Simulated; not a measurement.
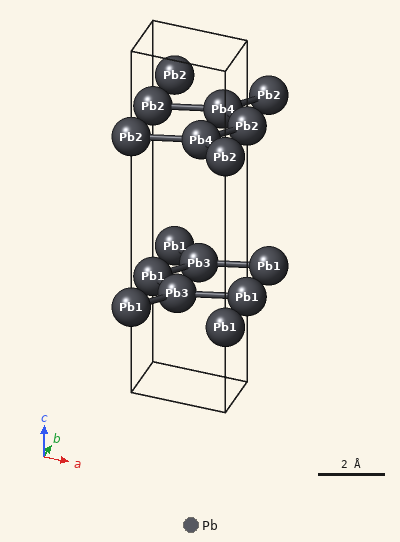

The input geometry of run 1 (ball-and-stick view of the cell of the calculation, repeated 1 × 2 × 1, seen slightly off an axis; atoms are numbered from 1 in the order of the input). An atom can appear more than once, as a periodic image. Near neighbours in the periodic cell (some may lie outside the picture): Pb has 3 Pb at 2.16 Å.

**From Pb to Sn**

System: Pb (P6₃/mmc, 4 atoms in the cell).
Method of run 1: DFT r2SCAN, scalar-relativistic, plane waves, PAW, no spin polarisation.
System of run 2: Sn (P6₃/mmc, 4 atoms in the cell).

On run 1: The structure was made by swapping elements on the sites of another compound; it need not be a known phase. On run 2: The structure was made by swapping elements on the sites of another compound; it need not be a known phase. It belongs to a series of runs on one base structure; here: C -> Sn on all its sites. Text and figures count atoms from 1; the logs count them from 0 in places.

### Input, run 1
```yaml
crystal:
  lattice:
    - [3.7422623797, 0.0, 0.0]
    - [-1.8711311898, 3.2408942885, 0.0]
    - [0.0, 0.0, 10.7223935633]
  atoms:
    - { symbol: Pb, position: [0.0, 0.0, 0.25] }
    - { symbol: Pb, position: [0.0, 0.0, 0.75] }
    - { symbol: Pb, position: [0.3333333333, 0.6666666667, 0.25] }
    - { symbol: Pb, position: [0.6666666667, 0.3333333333, 0.75] }
basis:
  ecutwfc: 500
kpoints:
  mp_grid: { grid: [6, 6, 2] }
hamiltonian:
  xc: r2scan
scf:
  occupations: { method: gaussian, width: 0.1 }
output:
  forces: true
  stress: true
  eigenvalues: true
```

Command:
```bash
dft run input.yaml --threads 1 --pin off --max-ram 2560MiB --backend cpu --events-out ev --progress --plain --runs-dir out
```

Hardware: 1 thread of Arm Neoverse N1, 24 GiB of memory available, shared host.

### Output, shortened to warnings, some set-up lines, iterations and results (run 1)
```
Basis set: ecut = 500 eV, 3291 PW (Γ), exchange–correlation on 120×120×320 points (64 copies of the dense FFT grid, shifted against one another)
Symmetry: 24 space group operations
k-points: 14 of 72
Initial density: superposition of atomic densities (neutral atoms: chi_scale 0, normalization atom), corrected by the library's trained network
[...]
SCF iter   1: F=—  HF=-47655.123406 eV  |F-HF|=—  |Δ(HF+E_count)|=         —  Δρ=1.09e-2  dr2=1.18e-1  dr2_τ=3.99e-1  ethr=1.77e-3  ⟨swp⟩=25.7  Hψ=4702  notcnv=0
SCF iter   2: F=—  HF=-47655.371453 eV  |F-HF|=—  |Δ(HF+E_count)|=   2.48e-1  Δρ=5.13e-3  dr2=2.64e-2  dr2_τ=5.19e-4  ethr=2.11e-4  ⟨swp⟩=5.7  Hψ=1320  notcnv=0  defer=21
SCF iter   3: F=—  HF=-47655.382635 eV  |F-HF|=—  |Δ(HF+E_count)|=   1.12e-2  Δρ=1.04e-3  dr2=2.14e-3  dr2_τ=4.19e-5  ethr=4.72e-5  ⟨swp⟩=3.5  Hψ=793  notcnv=0  defer=21
SCF iter   4: F=—  HF=-47655.384717 eV  |F-HF|=—  |Δ(HF+E_count)|=   2.08e-3  Δρ=3.65e-4  dr2=1.72e-4  dr2_τ=1.86e-6  ethr=3.83e-6  ⟨swp⟩=4.9  Hψ=1040  notcnv=0  defer=21
SCF iter   5: F=—  HF=-47655.384846 eV  |F-HF|=—  |Δ(HF+E_count)|=   1.29e-4  Δρ=7.96e-5  dr2=4.41e-6  dr2_τ=1.96e-7  ethr=3.07e-7  ⟨swp⟩=4.4  Hψ=1012  notcnv=0  defer=21
SCF iter   6: F=—  HF=-47655.384866 eV  |F-HF|=—  |Δ(HF+E_count)|=   2.01e-5  Δρ=8.21e-6  dr2=8.64e-8  dr2_τ=2.43e-9  ethr=1.79e-10  ⟨swp⟩=31.9  Hψ=6181  notcnv=0
SCF iter   7: F=-47655.384866 eV  HF=-47655.384866 eV  |F-HF|=4.37e-9  |Δ(HF+E_count)|=   1.70e-7  Δρ=2.34e-6  dr2=6.87e-9  dr2_τ=2.71e-10  ethr=1.54e-10  ⟨swp⟩=6.6  Hψ=2524  …
SCF 1 converged in 7 iterations: F = -47655.384866 eV  dr2 = 6.87e-9
SCF converged after 7 iterations
Free energy (F): -47655.384866 eV
Harris-Foulkes:  -47655.384866 eV  (|F-HF|=4.37e-9)
Internal energy: -47655.384864 eV  (E = F + TS)
E sigma→0 (E₀):  -47655.384865 eV
Entropy (-TS):   -0.000001 eV (-0.000 meV/atom)
Fermi energy:    10.736118 eV
--- Per-component energies (eV) ---
  E_band       = -353.776780
  E_kinetic    = 1245.256188
  E_local      = -7466.455589  (includes V_loc(G=0)·N_el)
  E_nonlocal   = 1415.085842
  E_hartree    = 3220.309070
  E_xc         = -850.942745
  E_vxc        = -607.122508  (∫ρ·V_xc dr)
  E_paw        = -41766.684590  (= ΣΔE_a)
  E_vpaw       = -1425.861275  (= ΣTr[D̂ρ^β])
  E_aug_tail   = 0.000080  (compensation charges beyond the density's cutoff)
  E_vtau       = 44.700073  (kinetic-family band-sum trace: ∫τ·v_τ [+ j·A + Jᵃ·Aᵃ] dr)
  E_ewald      = -3455.815130
  E_core_change = 3.862010  (= ΣΔE_core)
  E_smearing   = -0.000001  (= −TS)
  E_closure    = -0.000000  (closes the sum)
  Σ components = -47655.384866   (vs F -47655.384866, Δ=0.00e0)
--- Forces (eV/Å), atoms counted from 1 ---
  atom   1  Pb     0.00000000     0.00000000     0.00000000
  atom   2  Pb    -0.00000000    -0.00000000     0.00000000
  atom   3  Pb     0.00000000    -0.00000000     0.00000000
  atom   4  Pb    -0.00000000     0.00000000     0.00000000
  max |Σ_I F_I| component: 2.22e-16 eV/Å
--- Stress (GPa, compression-positive) ---
      153.733195      -0.000000       0.000000
       -0.000000     153.733195       0.000000
        0.000000       0.000000      -0.683703
  P = ⅓ Tr σ = 102.2609 GPa (1022.609 kbar)
```

For run 2 the input was changed thus:
```diff
-    - [3.7422623797, 0.0, 0.0]
-    - [-1.8711311898, 3.2408942885, 0.0]
-    - [0.0, 0.0, 10.7223935633]
+    - [3.6191986718, 0.0, 0.0]
+    - [-1.8095993359, 3.1343179912, 0.0]
+    - [0.0, 0.0, 10.3697893427]
-    - { symbol: Pb, position: [0.0, 0.0, 0.25] }
-    - { symbol: Pb, position: [0.0, 0.0, 0.75] }
-    - { symbol: Pb, position: [0.3333333333, 0.6666666667, 0.25] }
-    - { symbol: Pb, position: [0.6666666667, 0.3333333333, 0.75] }
+    - { symbol: Sn, position: [0.0, 0.0, 0.25] }
+    - { symbol: Sn, position: [0.0, 0.0, 0.75] }
+    - { symbol: Sn, position: [0.3333333333, 0.6666666667, 0.25] }
+    - { symbol: Sn, position: [0.6666666667, 0.3333333333, 0.75] }
```

How does run 2 compare with run 1?

The total energies belong to different systems, so their difference says nothing on which is more stable or more accurate. The pressure goes from 102.26 to 100.89 GPa. The volume per atom goes from 32.51 to 29.41 Å³. The number of SCF iterations is the same. The plane waves at Γ go from 3291 to 3049. On the same kind of shared host run 2 took about 0.63 times as long.

### Output, shortened to warnings, some set-up lines, iterations and results (run 2)
```
Basis set: ecut = 500 eV, 3049 PW (Γ), exchange–correlation on 108×108×320 points (64 copies of the dense FFT grid, shifted against one another)
Symmetry: 24 space group operations
k-points: 14 of 72
Initial density: superposition of atomic densities (neutral atoms: chi_scale 0, normalization atom), corrected by the library's trained network
[...]
SCF iter   1: F=—  HF=-24129.924678 eV  |F-HF|=—  |Δ(HF+E_count)|=         —  Δρ=3.49e-3  dr2=8.72e-3  dr2_τ=1.68e-1  ethr=1.77e-3  ⟨swp⟩=8.2  Hψ=2588  notcnv=0
SCF iter   2: F=—  HF=-24130.084482 eV  |F-HF|=—  |Δ(HF+E_count)|=   1.60e-1  Δρ=2.26e-3  dr2=4.25e-3  dr2_τ=8.31e-5  ethr=1.56e-5  ⟨swp⟩=2.9  Hψ=1066  notcnv=0  defer=20
SCF iter   3: F=—  HF=-24130.089237 eV  |F-HF|=—  |Δ(HF+E_count)|=   4.75e-3  Δρ=5.07e-4  dr2=5.06e-4  dr2_τ=1.74e-5  ethr=7.59e-6  ⟨swp⟩=3.0  Hψ=994  notcnv=0  defer=20
SCF iter   4: F=—  HF=-24130.089066 eV  |F-HF|=—  |Δ(HF+E_count)|=   1.70e-4  Δρ=2.22e-4  dr2=7.91e-5  dr2_τ=2.08e-6  ethr=9.03e-7  ⟨swp⟩=2.0  Hψ=821  notcnv=0  defer=20
SCF iter   5: F=—  HF=-24130.089054 eV  |F-HF|=—  |Δ(HF+E_count)|=   1.26e-5  Δρ=5.63e-5  dr2=4.54e-6  dr2_τ=2.39e-7  ethr=1.41e-7  ⟨swp⟩=2.4  Hψ=835  notcnv=0  defer=20
SCF iter   6: F=—  HF=-24130.089059 eV  |F-HF|=—  |Δ(HF+E_count)|=   5.76e-6  Δρ=2.40e-5  dr2=9.00e-7  dr2_τ=2.27e-8  ethr=8.10e-9  ⟨swp⟩=2.0  Hψ=565  notcnv=0  defer=20
SCF iter   7: F=-24130.089060 eV  HF=-24130.089060 eV  |F-HF|=1.31e-8  |Δ(HF+E_count)|=   3.53e-7  Δρ=6.08e-6  dr2=5.65e-8  dr2_τ=1.11e-9  ethr=1.79e-10  ⟨swp⟩=9.2  Hψ=2495  …
SCF 1 converged in 7 iterations: F = -24130.089060 eV  dr2 = 5.65e-8
SCF converged after 7 iterations
Free energy (F): -24130.089060 eV
Harris-Foulkes:  -24130.089060 eV  (|F-HF|=1.31e-8)
Internal energy: -24130.088972 eV  (E = F + TS)
E sigma→0 (E₀):  -24130.089016 eV
Entropy (-TS):   -0.000087 eV (-0.022 meV/atom)
Fermi energy:    9.990291 eV
--- Per-component energies (eV) ---
  E_band       = -526.786763
  E_kinetic    = 808.136356
  E_local      = -6833.764056  (includes V_loc(G=0)·N_el)
  E_nonlocal   = -123.842189
  E_hartree    = 3753.143591
  E_xc         = -1523.084325
  E_vxc        = -452.532913  (∫ρ·V_xc dr)
  E_paw        = -16640.296325  (= ΣΔE_a)
  E_vpaw       = -1460.066502  (= ΣTr[D̂ρ^β])
  E_aug_tail   = -0.000001  (compensation charges beyond the density's cutoff)
  E_vtau       = 28.972903  (kinetic-family band-sum trace: ∫τ·v_τ [+ j·A + Jᵃ·Aᵃ] dr)
  E_ewald      = -3573.323303
  E_core_change = 2.941279  (= ΣΔE_core)
  E_smearing   = -0.000087  (= −TS)
  E_closure    = 0.000000  (closes the sum)
  Σ components = -24130.089060   (vs F -24130.089060, Δ=0.00e0)
--- Forces (eV/Å), atoms counted from 1 ---
  atom   1  Sn     0.00000000    -0.00000000     0.00000000
  atom   2  Sn     0.00000000     0.00000000     0.00000000
  atom   3  Sn     0.00000000     0.00000000     0.00000000
  atom   4  Sn     0.00000000    -0.00000000     0.00000000
  max |Σ_I F_I| component: 5.55e-17 eV/Å
--- Stress (GPa, compression-positive) ---
      151.687096       0.000000       0.000000
        0.000000     151.687096       0.000000
        0.000000       0.000000      -0.714335
  P = ⅓ Tr σ = 100.8866 GPa (1008.866 kbar)
```

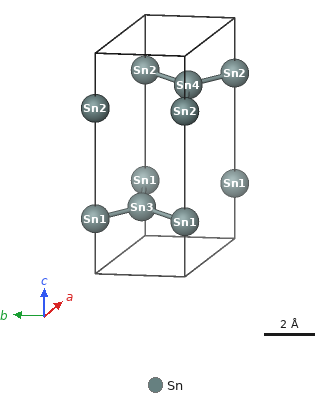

The input structure of run 2 (ball-and-stick view of the cell of the calculation, seen at an oblique angle; atoms are numbered from 1 in the order of the input). An atom can appear more than once, as a periodic image.

### The two runs side by side

```csv
quantity,run 1,run 2
outcome,converged,converged
free energy per atom (eV),−11913.8462,−6032.5223
gap on the mesh (eV),0.00,0.00
pressure (GPa),102.26,100.89
volume per atom (Å³),32.51,29.41
largest force (eV/Å),0.000,0.000
SCF iterations,7,7
irreducible k-points,14,14
plane waves at Γ,3291,3049
wall time (shared host),25 s,16 s
```

For run 1: Spin–orbit coupling is left out, which matters for Pb.
